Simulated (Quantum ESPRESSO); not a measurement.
**LuAs: 7 runs along one coordinate**

System: LuAs (Fm-3m, 2 atoms in the cell).
Method: Kohn-Sham DFT of a periodic cell, LDA, SSSP 1.3 efficiency PBE, no spin polarisation (Quantum ESPRESSO 7.5).

The 7 runs differ only in the geometry, by an even scaling of the cell at fixed fractional positions. The structure derives from a Materials Project entry.

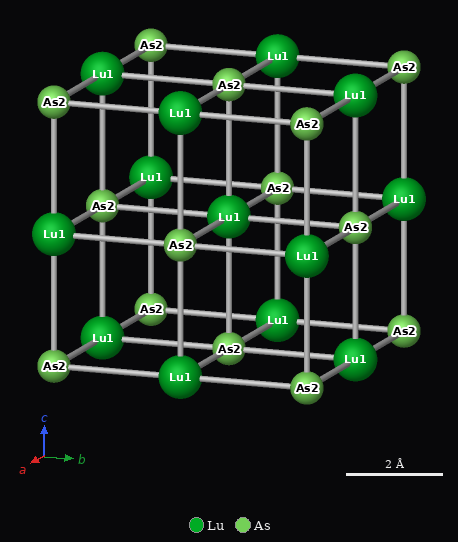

Figure 1. The structure of run 4 (ball-and-stick view of the cell 4 times as large as that of the calculation, set on its symmetry axes, seen slightly off an axis; atoms are numbered from 1 in the order of the input).

### Input of run 4
```
&CONTROL
  calculation = 'scf'
  prefix = 'pwscf'
  outdir = './tmp'
  pseudo_dir = './pseudo'
  tprnfor = .true.
  tstress = .true.
  disk_io = 'nowf'
/
&SYSTEM
  ibrav = 0
  nat = 2
  ntyp = 2
  ecutwfc = 55
  ecutrho = 440
  nbnd = 22
  input_dft = 'pz'
  occupations = 'smearing'
  smearing = 'fd'
  degauss = 0.00367493
/
&ELECTRONS
  conv_thr = 4d-10
  electron_maxstep = 120
  mixing_beta = 0.5
/
ATOMIC_SPECIES
Lu   174.9668 Lu.paw.z_25.atompaw.wentzcovitch.v1.2.upf
As    74.9216 As.pbe-n-rrkjus_psl.0.2.UPF
CELL_PARAMETERS angstrom
   0.0000000000    2.8381907470    2.8381907470
   2.8381907470    0.0000000000    2.8381907470
   2.8381907470    2.8381907470    0.0000000000
ATOMIC_POSITIONS crystal
Lu     0.5000000000    0.5000000000    0.5000000000
As     0.0000000000    0.0000000000    0.0000000000
K_POINTS automatic
8 8 8 0 0 0
```

Command:
```bash
OMP_NUM_THREADS=1 pw.x -in pw.in > pw.out
```

Run 5 differs from it as follows:
```diff
-   0.0000000000    2.8381907470    2.8381907470
-   2.8381907470    0.0000000000    2.8381907470
-   2.8381907470    2.8381907470    0.0000000000
+   0.0000000000    2.8569872600    2.8569872600
+   2.8569872600    0.0000000000    2.8569872600
+   2.8569872600    2.8569872600    0.0000000000
```

### Results, with one run withheld

| run | volume per atom (Å³) | free energy per atom, from the lowest run given (meV) | pressure (GPa) |
| --- | --- | --- | --- |
| 1 | 21.491 | 0.00 | 0.19 |
| 2 | 21.948 | 1.65 | −1.61 |
| 3 | 22.405 | 8.43 | −3.28 |
| 4 | 22.863 | 19.85 | −4.92 |
| 5 | 23.320 | ? | ? |
| 6 | 23.777 | 54.69 | −7.56 |
| 7 | 24.234 | 77.35 | −8.64 |

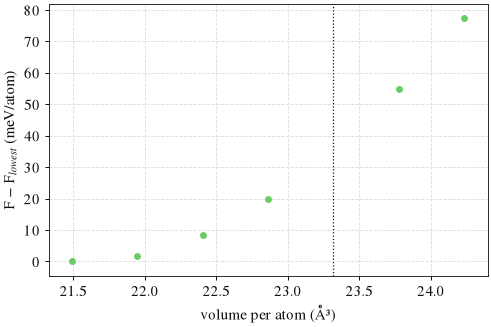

Figure 2. Free energy per atom of the runs given; the dotted line marks run 5.

What should run 5 give?

A cubic polynomial in V^(−2/3) (the Birch–Murnaghan form), fitted to the 6 runs given, misses them by under 0.01 meV per atom. With x = V^(−2/3) − 0.12454 Å⁻², it reads F = 16.706 − 7517.4 x + 8.404e+05 x² − 24839 x³ (meV per atom). At run 5 it gives 35.40 meV per atom, and the run itself gives 35.39. The slope of the fit gives a pressure −dF/dV of −6.13 GPa there, and the run prints −6.32 GPa. The two needn't agree exactly: the fit is approximate, and the printed stress carries an error of its own. The fit has its minimum at 21.580 Å³ per atom, where V d²F/dV² gives 92.3 GPa: the bulk modulus at this level, since symmetry fixes the shape and the positions.

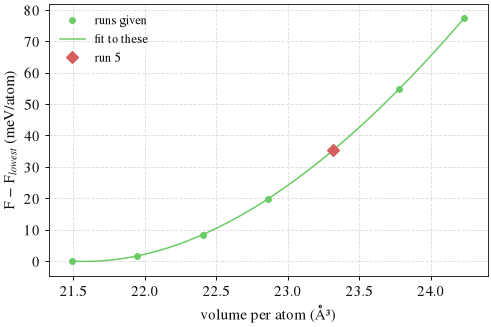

Figure 3. The fit and the withheld run.

### Some lines of the output (run 5)
```
[...]
     number of k points=    29  Fermi-Dirac smearing, width (Ry)=  0.0037
     total energy              =   -1081.01415271 Ry
     total energy              =   -1081.03787621 Ry
     total energy              =   -1081.04110816 Ry
     total energy              =   -1081.04114410 Ry
     total energy              =   -1081.04114588 Ry
     total energy              =   -1081.04114644 Ry
     total energy              =   -1081.04114692 Ry
     total energy              =   -1081.04114696 Ry
     the Fermi energy is    11.7000 ev
!    total energy              =   -1081.04114696 Ry
     The total energy is F=E-TS. E is the sum of the following terms:
     Computing stress (Cartesian axis) and pressure
          total   stress  (Ry/bohr**3)                   (kbar)     P=      -63.20
```

Notes: Further notes kept with the run: potentials made for another functional. Points of doubt noted for this run: potentials made for another functional.

Cost: 7 timed runs behind this (LDA single point; inputs of 2 atoms) took 41 to 48 s of wall time each (median 43 s), on one thread of Arm Neoverse V1. The hosts were shared with other jobs.
